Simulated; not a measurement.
## Geometry relaxation, with input and output: CoMo15Te32 (part 1 of 2)

- system: CoMo15Te32 (defect cell, 48 atoms in the cell)
- method: DFT PBE+D3(BJ), scalar-relativistic, plane waves, PAW

The structure derives from a Materials Project entry. The run did not end well. It belongs to a series of runs on one base structure; here: Co on a Mo site (a), charge +0, atoms relaxed at the host's cell.

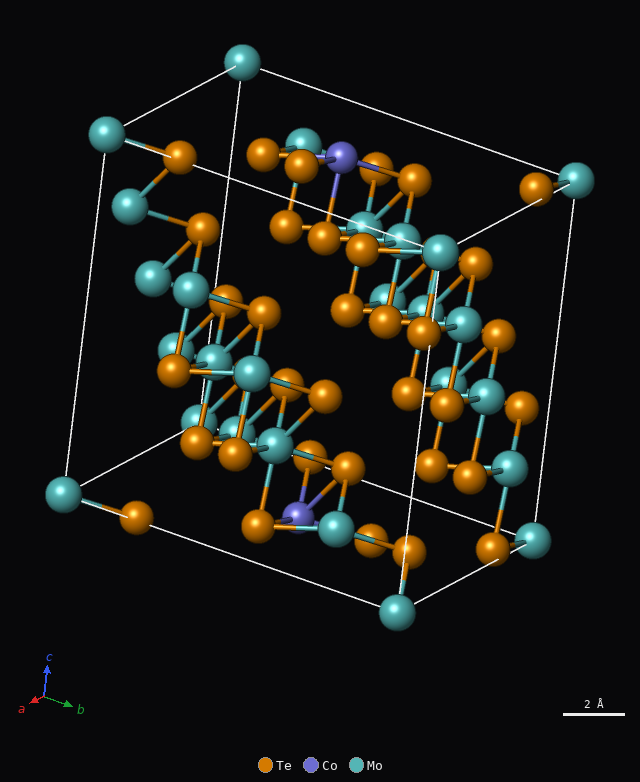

Fig. 1: The structure as given in the input (ball-and-stick view of the cell of the calculation, seen slightly off an axis). An atom can appear more than once, as a periodic image.

Input file
```yaml
crystal:
  lattice:
    - [6.9904608496, -6.0539166799, 7.6244023615]
    - [-6.9904608496, -6.0539166799, -7.6244023615]
    - [6.9904608496, 6.0539166799, -7.6244023615]
  atoms:
    - { symbol: Te, position: [0.7083333333, 0.2026257936, 0.7442924603] }
    - { symbol: Te, position: [0.3333333333, 0.9526257936, 0.6192924603] }
    - { symbol: Te, position: [0.9583333333, 0.2026257936, 0.9942924603] }
    - { symbol: Te, position: [0.5833333333, 0.9526257936, 0.8692924603] }
    - { symbol: Te, position: [0.2083333333, 0.2026257936, 0.2442924603] }
    - { symbol: Te, position: [0.2083333333, 0.7026257936, 0.7442924603] }
    - { symbol: Te, position: [0.8333333333, 0.9526257936, 0.1192924603] }
    - { symbol: Te, position: [0.8333333333, 0.4526257936, 0.6192924603] }
    - { symbol: Te, position: [0.4583333333, 0.2026257936, 0.4942924603] }
    - { symbol: Te, position: [0.4583333333, 0.7026257936, 0.9942924603] }
    - { symbol: Te, position: [0.0833333333, 0.9526257936, 0.3692924603] }
    - { symbol: Te, position: [0.0833333333, 0.4526257936, 0.8692924603] }
    - { symbol: Te, position: [0.7083333333, 0.7026257936, 0.2442924603] }
    - { symbol: Te, position: [0.3333333333, 0.4526257936, 0.1192924603] }
    - { symbol: Te, position: [0.9583333333, 0.7026257936, 0.4942924603] }
    - { symbol: Te, position: [0.5833333333, 0.4526257936, 0.3692924603] }
    - { symbol: Te, position: [0.7083333333, 0.464040873, 0.0057075397] }
    - { symbol: Te, position: [0.3333333333, 0.214040873, 0.8807075397] }
    - { symbol: Te, position: [0.9583333333, 0.464040873, 0.2557075397] }
    - { symbol: Te, position: [0.5833333333, 0.214040873, 0.1307075397] }
    - { symbol: Te, position: [0.2083333333, 0.464040873, 0.5057075397] }
    - { symbol: Te, position: [0.2083333333, 0.964040873, 0.0057075397] }
    - { symbol: Te, position: [0.8333333333, 0.214040873, 0.3807075397] }
    - { symbol: Te, position: [0.8333333333, 0.714040873, 0.8807075397] }
    - { symbol: Te, position: [0.4583333333, 0.464040873, 0.7557075397] }
    - { symbol: Te, position: [0.4583333333, 0.964040873, 0.2557075397] }
    - { symbol: Te, position: [0.0833333333, 0.214040873, 0.6307075397] }
    - { symbol: Te, position: [0.0833333333, 0.714040873, 0.1307075397] }
    - { symbol: Te, position: [0.7083333333, 0.964040873, 0.5057075397] }
    - { symbol: Te, position: [0.3333333333, 0.714040873, 0.3807075397] }
    - { symbol: Te, position: [0.9583333333, 0.964040873, 0.7557075397] }
    - { symbol: Te, position: [0.5833333333, 0.714040873, 0.6307075397] }
    - { symbol: Co, position: [0.5, 0.5, 0.0], spin: 3.0 }
    - { symbol: Mo, position: [0.125, 0.25, 0.875] }
    - { symbol: Mo, position: [0.75, 0.5, 0.25] }
    - { symbol: Mo, position: [0.375, 0.25, 0.125] }
    - { symbol: Mo, position: [0.0, 0.5, 0.5] }
    - { symbol: Mo, position: [0.0, 0.0, 0.0] }
    - { symbol: Mo, position: [0.625, 0.25, 0.375] }
    - { symbol: Mo, position: [0.625, 0.75, 0.875] }
    - { symbol: Mo, position: [0.25, 0.5, 0.75] }
    - { symbol: Mo, position: [0.25, 0.0, 0.25] }
    - { symbol: Mo, position: [0.875, 0.25, 0.625] }
    - { symbol: Mo, position: [0.875, 0.75, 0.125] }
    - { symbol: Mo, position: [0.5, 0.0, 0.5] }
    - { symbol: Mo, position: [0.125, 0.75, 0.375] }
    - { symbol: Mo, position: [0.75, 0.0, 0.75] }
    - { symbol: Mo, position: [0.375, 0.75, 0.625] }
  host:
    lattice:
      - [3.4952304248, 0.0, 0.0]
      - [-1.7476152124, 3.0269583399, 0.0]
      - [0.0, 0.0, 7.6244023615]
    atoms:
      - { symbol: Te, position: [0.3333333333, 0.6666666667, 0.7614150794] }
      - { symbol: Te, position: [0.3333333333, 0.6666666667, 0.2385849206] }
      - { symbol: Mo, position: [0.0, 0.0, 0.0] }
basis:
  ecutwfc: 420
  xc_grid: 2
kpoints:
  mp_grid: { grid: [2, 2, 2], shift: [0.5, 0.5, 0.5] }
hamiltonian:
  xc: pbe
  dispersion: d3bj
scf:
  occupations: { method: gaussian, width: 0.01 }
output:
  forces: true
  stress: false
  eigenvalues: true
  populations: true
  charged_corrections:
    defect_position: [0.5, 0.5, 0.0]
    epsilon: [[19.8801, 0.0, 0.0], [0.0, 19.8801, 0.0], [0.0, 0.0, 6.5735]]
  write_density: true
  write_potential: true
  elf: true
  volumetric_format: npy
magnetization:
  spin_polarized: true
relax:
  adjacent_minimum: "off"
  f_tol: 0.025
  max_steps: 45
```

Run on 4 threads of Oxide Virtual Turin-like (Zen 5), 32 GiB of memory available, shared host.

Command:
```bash
dft run input.yaml --threads 4 --pin off --max-ram 10240MiB --backend cpu --events-out ev --progress --plain --runs-dir out
```

The program's output
```
Engine: dft, x86_64-unknown-linux-gnu
Pseudopotentials: kind: paw
Pseudopotential: Te, paw, valence charge 16, recommended cutoff 420 eV (normal), Te.paw
Pseudopotential: Co, paw, valence charge 17, recommended cutoff 420 eV (normal), Co.paw
Pseudopotential: Mo, paw, valence charge 14, recommended cutoff 420 eV (normal), Mo.paw
Functional definition: PBE
  parameter kappa = 0.804
  parameter beta = 0.06672455060314922
  exchange = pbe_x(kappa = kappa, mu = beta*pi^2/3)
  correlation = pbe_c(beta = beta)
Crystal: 48 atoms, lattice volume = 1290.649 Å³
Basis set: ecut = 420 eV, 25175 PW (Γ), exchange–correlation on 162×162×162 points (8 copies of the dense FFT grid, shifted against one another)
Bands: 446, of which v1, the nominal top of the filled ones, is band 370 counted from 1 (369 counted from 0)
Symmetry: 4 space group operations
Space group: Imm2 (ITA 44), of the structure as read, at distance tolerance 1.1e-4 Å
Magnetic group: BNS 44.229 (UNI 327), of the structure as read, at distance tolerance 1.1e-4 Å
k-points: 4 of 8 (time reversal used)
Non-local potential: Te, projectors of the file, l = 0: 2, l = 1: 2, l = 2: 2, l = 3: 2
Non-local potential: Co, projectors of the file, l = 0: 3, l = 1: 2, l = 2: 3, l = 3: 1
Non-local potential: Mo, projectors of the file, l = 0: 3, l = 1: 2, l = 2: 2, l = 3: 1
PAW form: soft (Blöchl's): semilocal exchange-correlation on the pseudo side does not see the compensation charge
PAW one-centre angular grid: Te, 590 points (default); XC on 64 Gauss nodes
PAW one-centre angular grid: Co, 590 points (default); XC on 64 Gauss nodes
PAW one-centre angular grid: Mo, 590 points (default); XC on 64 Gauss nodes
Initial density: superposition of atomic densities (chi_scale 0.1, normalization cell)
Starting moments: Σ|m| = 3 μB on 1 of 48 sites
Initial wavefunctions: pseudopotential atomic-orbital guess
Functional: x = pbe(κ = 0.804, μ = 0.2195149727645171), c = pbe(β = 0.06672455060314922)
SCF iter   1: F=—  HF=-302865.890428 eV  |F-HF|=—  |Δ(HF+E_count)|=         —  Δρ=2.35e-2 (↑2.28e-2 ↓2.35e-2)  dr2=3.67e1  dr2_m=2.31e-1  M=3.000 μB ∫|m|=3.319 μB  β_m=0.30  ethr=3.10e-3  ⟨swp⟩=6.0  Hψ=12900  notcnv=0  defer=34
Mixer restart at iter 1: flushing history
preconditioner: auto → Resta (q_TF=auto, 2.486 Å⁻¹)  ε∞=6.5  [insulator: Δε(μ)=0.016 eV  Ē_g=7.530 eV  σ=0.010 eV  W_gap=0.53  n_scr=338 (ndim 8)  ℏωp=17.6 eV  f_vac=0.085  D(μ)=41.21/eV (n_scr^D=296)  ε∞_Penn≈6.5]
spin=Collinear: Resta preconditioning applied to the charge; magnetization (m = ρ↑ − ρ↓) channel mixes plain (no charge-response kernel on spin).
SCF iter   2: F=—  HF=-302860.565663 eV  |F-HF|=—  |Δ(HF+E_count)|=    5.32e0  Δρ=1.36e-2 (↑1.33e-2 ↓1.36e-2)  dr2=1.51e1  dr2_m=3.91e-1  M=3.000 μB ∫|m|=3.389 μB  β_m=0.42  ethr=3.10e-3  ⟨swp⟩=2.0  Hψ=4526  notcnv=0  defer=560
preconditioner: auto → Kerker (q_TF=auto, 2.486 Å⁻¹)  [metal: Δε(μ)=0.008 eV  Ē_g=7.350 eV  σ=0.010 eV  W_gap=0.40  n_scr=338 (ndim 8)  ℏωp=17.6 eV  f_vac=0.087  D(μ)=46.92/eV (n_scr^D=358)]
spin=Collinear: Kerker preconditioning applied to the charge; magnetization (m = ρ↑ − ρ↓) channel mixes plain (no charge-response kernel on spin).
SCF iter   3: F=—  HF=-302859.285715 eV  |F-HF|=—  |Δ(HF+E_count)|=    1.28e0  Δρ=1.10e-2 (↑8.99e-3 ↓1.10e-2)  dr2=1.11e1  dr2_m=4.33e-1  M=3.000 μB ∫|m|=3.477 μB  β_m=0.63  ethr=2.04e-3  ⟨swp⟩=2.0  Hψ=3617  notcnv=0  defer=560
SCF iter   4: F=—  HF=-302858.788017 eV  |F-HF|=—  |Δ(HF+E_count)|=   4.98e-1  Δρ=1.30e-2 (↑1.30e-2 ↓6.16e-3)  dr2=6.81e0  dr2_m=2.21e-1  M=3.000 μB ∫|m|=3.589 μB  β_m=0.57  ethr=1.50e-3  ⟨swp⟩=3.4  Hψ=6620  notcnv=0  defer=560
SCF iter   5: F=—  HF=-302857.926766 eV  |F-HF|=—  |Δ(HF+E_count)|=   8.61e-1  Δρ=4.33e-3 (↑2.72e-3 ↓4.33e-3)  dr2=9.55e-1  dr2_m=8.26e-2  M=3.000 μB ∫|m|=3.623 μB  β_m=0.73  ethr=9.21e-4  ⟨swp⟩=2.6  Hψ=7131  notcnv=0  defer=561
SCF iter   6: F=—  HF=-302857.859192 eV  |F-HF|=—  |Δ(HF+E_count)|=   6.76e-2  Δρ=3.99e-3 (↑3.99e-3 ↓2.52e-3)  dr2=6.96e-1  dr2_m=1.33e-2  M=3.000 μB ∫|m|=3.680 μB  β_m=0.74  ethr=1.29e-4  ⟨swp⟩=3.1  Hψ=5382  notcnv=0  defer=561
SCF iter   7: F=—  HF=-302857.890927 eV  |F-HF|=—  |Δ(HF+E_count)|=         —  Δρ=1.67e-3 (↑1.67e-3 ↓1.24e-3)  dr2=2.93e-1  dr2_m=4.01e-3  M=3.000 μB ∫|m|=3.696 μB  β_m=0.74  ethr=9.42e-5  ⟨swp⟩=2.5  Hψ=6850  notcnv=0  defer=561
SCF iter   8: F=—  HF=-302857.890855 eV  |F-HF|=—  |Δ(HF+E_count)|=   7.20e-5  Δρ=1.22e-3 (↑8.57e-4 ↓1.22e-3)  dr2=1.10e-1  dr2_m=1.39e-3  M=3.000 μB ∫|m|=3.721 μB  β_m=0.84  ethr=3.96e-5  ⟨swp⟩=2.4  Hψ=3827  notcnv=0  defer=558
preconditioner: auto → Resta (q_TF=auto, 2.486 Å⁻¹)  ε∞=7.0  [insulator: Δε(μ)=0.036 eV  Ē_g=7.218 eV  σ=0.010 eV  W_gap=0.99  n_scr=338 (ndim 8)  ℏωp=17.6 eV  f_vac=0.102  D(μ)=1.10/eV (n_scr^D=0)  ε∞_Penn≈7.0]
spin=Collinear: Resta preconditioning applied to the charge; magnetization (m = ρ↑ − ρ↓) channel mixes plain (no charge-response kernel on spin).
SCF iter   9: F=—  HF=-302857.902270 eV  |F-HF|=—  |Δ(HF+E_count)|=   1.14e-2  Δρ=1.28e-3 (↑1.06e-3 ↓1.28e-3)  dr2=1.57e-1  dr2_m=9.61e-4  M=3.000 μB ∫|m|=3.720 μB  β_m=0.69  ethr=1.48e-5  ⟨swp⟩=3.1  Hψ=6628  notcnv=0  defer=558
SCF iter  10: F=—  HF=-302857.898917 eV  |F-HF|=—  |Δ(HF+E_count)|=   3.35e-3  Δρ=6.12e-4 (↑5.58e-4 ↓6.12e-4)  dr2=4.43e-2  dr2_m=1.15e-4  M=3.000 μB ∫|m|=3.733 μB  β_m=0.63  ethr=1.48e-5  ⟨swp⟩=2.6  Hψ=4103  notcnv=0  defer=558
SCF iter  11: F=—  HF=-302857.900201 eV  |F-HF|=—  |Δ(HF+E_count)|=   1.28e-3  Δρ=3.37e-4 (↑3.37e-4 ↓2.35e-4)  dr2=6.35e-3  dr2_m=8.45e-5  M=3.000 μB ∫|m|=3.745 μB  β_m=0.81  ethr=5.99e-6  ⟨swp⟩=2.1  Hψ=4015  notcnv=0  defer=558
SCF iter  12: F=—  HF=-302857.902455 eV  |F-HF|=—  |Δ(HF+E_count)|=   2.25e-3  Δρ=2.65e-4 (↑2.65e-4 ↓2.32e-4)  dr2=9.58e-3  dr2_m=1.86e-5  M=3.000 μB ∫|m|=3.750 μB  β_m=0.81  ethr=8.59e-7  ⟨swp⟩=2.0  Hψ=6578  notcnv=0  defer=558
SCF iter  13: F=—  HF=-302857.902040 eV  |F-HF|=—  |Δ(HF+E_count)|=   4.15e-4  Δρ=2.02e-4 (↑7.88e-5 ↓2.02e-4)  dr2=1.14e-3  dr2_m=7.75e-5  M=3.000 μB ∫|m|=3.752 μB  β_m=0.79  ethr=8.59e-7  ⟨swp⟩=2.0  Hψ=5285  notcnv=0  defer=558
SCF iter  14: F=—  HF=-302857.902119 eV  |F-HF|=—  |Δ(HF+E_count)|=   7.87e-5  Δρ=1.27e-4 (↑6.39e-5 ↓1.27e-4)  dr2=8.27e-4  dr2_m=2.45e-5  M=3.000 μB ∫|m|=3.751 μB  β_m=0.70  ethr=1.54e-7  ⟨swp⟩=2.0  Hψ=4129  notcnv=0  defer=558
SCF iter  15: F=—  HF=-302857.902130 eV  |F-HF|=—  |Δ(HF+E_count)|=   1.12e-5  Δρ=5.73e-5 (↑5.26e-5 ↓5.73e-5)  dr2=3.18e-4  dr2_m=1.30e-6  M=3.000 μB ∫|m|=3.751 μB  β_m=0.55  ethr=1.12e-7  ⟨swp⟩=2.0  Hψ=6552  notcnv=0  defer=558
SCF iter  16: F=—  HF=-302857.902118 eV  |F-HF|=—  |Δ(HF+E_count)|=   1.22e-5  Δρ=4.21e-5 (↑2.45e-5 ↓4.21e-5)  dr2=6.64e-5  dr2_m=1.64e-6  M=3.000 μB ∫|m|=3.752 μB  β_m=0.45  ethr=4.31e-8  ⟨swp⟩=2.0  Hψ=6591  notcnv=0  defer=558
SCF iter  17: F=—  HF=-302857.902118 eV  |F-HF|=—  |Δ(HF+E_count)|=   9.98e-8  Δρ=1.60e-5 (↑1.06e-5 ↓1.60e-5)  dr2=1.03e-5  dr2_m=1.44e-7  M=3.000 μB ∫|m|=3.751 μB  β_m=0.49  ethr=8.99e-9  ⟨swp⟩=2.0  Hψ=6522  notcnv=0  defer=558
SCF iter  18: F=-302857.902119 eV  HF=-302857.902119 eV  |F-HF|=4.83e-7  |Δ(HF+E_count)|=   1.04e-6  Δρ=3.99e-6 (↑3.99e-6 ↓3.90e-6)  dr2=1.30e-6  dr2_m=2.41e-8  M=3.000 μB ∫|m|=3.751 μB  ethr=1.39e-9  ⟨swp⟩=16.2  Hψ=33174  notcnv=0
WARN: dispersion: an atom stands within reach of a switch of its C6 between two reference coordination numbers of its element: through that C6 alone, e_disp changes by 0.025 eV or more while the distances to its neighbours run over a stretch of 0.05 Å that contains this geometry (sites counted from 0 in the run's list of atoms or, in a supercell that it derives, in that cell's: here a list of 48) — site 32 (Co): coordination number 5.496 (about 5.11 to 5.88 with every neighbour 0.05 Å farther or nearer), switch near 5.352 between the references 7.779 (weight 1.00) and 2.926 (weight 0.00), e_disp changing by some 0.07 eV. This is how the published method behaves, and the energy and the forces stay consistent. Where you compare this geometry's total energy with another's, compare their components.e_disp too, and, where the geometries are yours to choose, keep both on one side of the switch, which a site's coordination number tells: a relaxation that ends in reach of it can search the other side under relax.adjacent_minimum: search, except where no move that the cell, the constraints and the symmetry allow carries the atom there
SCF 1 converged in 18 iterations: F = -302857.902119 eV  dr2 = 1.30e-6
  greatest PAW one-centre occupation: 1.002 electrons in one spin orbital (limit 2), on the Co atom at site 32 (counted from 0), in its partial waves of l = 1
relax step   1: F+E_penalty+E_count = -302857.90211876 eV  Δ(F+E_penalty+E_count) = +0.000e0 eV  max|allowed force component| = 6.644e-1 eV/Å  Δτ_max = 0.0000 Å  (18 SCF iters, dr2 threshold 1.56e-5 eV, accepted)
Initial density: handed on by an earlier stage of this run
Starting moments: Σ|m| = 3 μB on 1 of 48 sites; this step starts from the density that it was given
Initial wavefunctions: those handed on with the density
iter 1 solved again at ethr=7.85e-5 eV; its pass at ethr=3.10e-3 eV (dr2=5.80e-1 eV) is discarded
```

The PBE+D3(BJ) relaxation behind this (48 atoms in its input) was stopped at its time limit after 25 min of wall time on 4 threads of virtual AMD Turin (Zen 5). The machine was shared, so the time is rough. The program was a development build.
